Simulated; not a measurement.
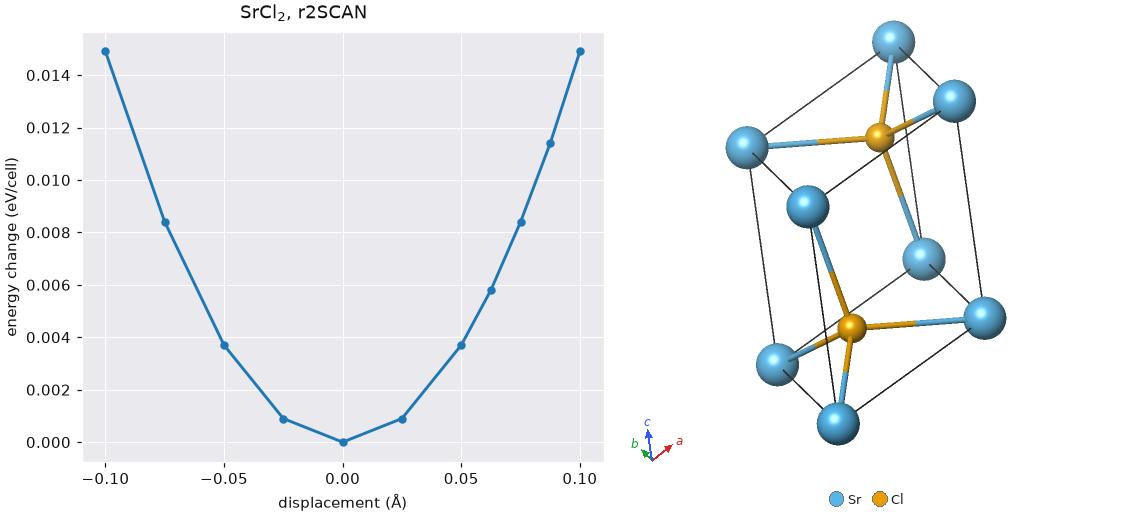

Plotted: energy change against displacement for SrCl₂, space group Fm-3m (No. 225). The cell is drawn beside the plot.

The given structure:
```xyz
3
Lattice="0.0000 3.4855 3.4855 3.4855 0.0000 3.4855 3.4855 3.4855 0.0000" Properties=species:S:1:pos:R:3 pbc="T T T"
Sr    0.0000    0.0000    0.0000
Cl    1.7428    1.7428    1.7428
Cl    5.2283    5.2283    5.2283
```

Method: all atoms of one element of a crystal moved along a line, all else fixed, by plane-wave density functional theory with PAW datasets, free energies less that of the undisturbed cell, pressure positive in compression; scalar-relativistic. Level: r2SCAN, no spin polarisation.

wave cutoff 500 eV; k mesh 6×6×6; occupations Gaussian; smearing width 0.05 eV; k shift (0, 0, 0) (mesh steps); start as given; moved element Cl; direction (0.7071, −0.7071, 0) (Cartesian unit vector).

The points at displacement −0.075, −0.025, 0.05 and 0.1 follow from computed ones by symmetry.

From this curve and the settings, what does the calculation give for the force along the direction (sum over moved atoms), pressure and gap on the k mesh at the same points?

The force along the direction (sum over moved atoms) falls from 0.3015 eV/Å at displacement −0.1000 Å to −0.3015 eV/Å at 0.1000 Å, and changes sign near 0.000 Å. The pressure goes from 0.514 GPa at displacement −0.1000 Å to 0.514 GPa at 0.1000 Å, not monotonically, with a low of 0.387 GPa at 0.0000 Å. The gap on the k mesh stays open and runs from 5.964 eV at displacement −0.1000 Å to 5.964 eV at 0.1000 Å, with its largest value, 5.977 eV, at 0.0000 Å.

```json
{"displacement (Å)": "-0.1000", "force along the direction (sum over moved atoms) (eV/Å)": "0.3015", "pressure (GPa)": "0.514", "gap on the k mesh (eV)": "5.964"}
{"displacement (Å)": "-0.0750", "force along the direction (sum over moved atoms) (eV/Å)": "0.2243", "pressure (GPa)": "0.459", "gap on the k mesh (eV)": "5.970"}
{"displacement (Å)": "-0.0500", "force along the direction (sum over moved atoms) (eV/Å)": "0.1485", "pressure (GPa)": "0.419", "gap on the k mesh (eV)": "5.974"}
{"displacement (Å)": "-0.0250", "force along the direction (sum over moved atoms) (eV/Å)": "0.0741", "pressure (GPa)": "0.395", "gap on the k mesh (eV)": "5.976"}
{"displacement (Å)": "0.0000", "force along the direction (sum over moved atoms) (eV/Å)": "0.0000", "pressure (GPa)": "0.387", "gap on the k mesh (eV)": "5.977"}
{"displacement (Å)": "0.0250", "force along the direction (sum over moved atoms) (eV/Å)": "-0.0741", "pressure (GPa)": "0.395", "gap on the k mesh (eV)": "5.976"}
{"displacement (Å)": "0.0500", "force along the direction (sum over moved atoms) (eV/Å)": "-0.1485", "pressure (GPa)": "0.419", "gap on the k mesh (eV)": "5.974"}
{"displacement (Å)": "0.0625", "force along the direction (sum over moved atoms) (eV/Å)": "-0.1861", "pressure (GPa)": "0.437", "gap on the k mesh (eV)": "5.972"}
{"displacement (Å)": "0.0750", "force along the direction (sum over moved atoms) (eV/Å)": "-0.2243", "pressure (GPa)": "0.459", "gap on the k mesh (eV)": "5.970"}
{"displacement (Å)": "0.0875", "force along the direction (sum over moved atoms) (eV/Å)": "-0.2625", "pressure (GPa)": "0.485", "gap on the k mesh (eV)": "5.967"}
{"displacement (Å)": "0.1000", "force along the direction (sum over moved atoms) (eV/Å)": "-0.3015", "pressure (GPa)": "0.514", "gap on the k mesh (eV)": "5.964"}
```

Note: reference crystal is not relaxed.

Run times: 7 of the runs behind this (r2SCAN single point; inputs of 3 atoms) took 4.5 to 13 s of wall time each (median 13 s), on one thread of Arm Neoverse V1 (where recorded). Some hosts were shared, and the program was a development build.
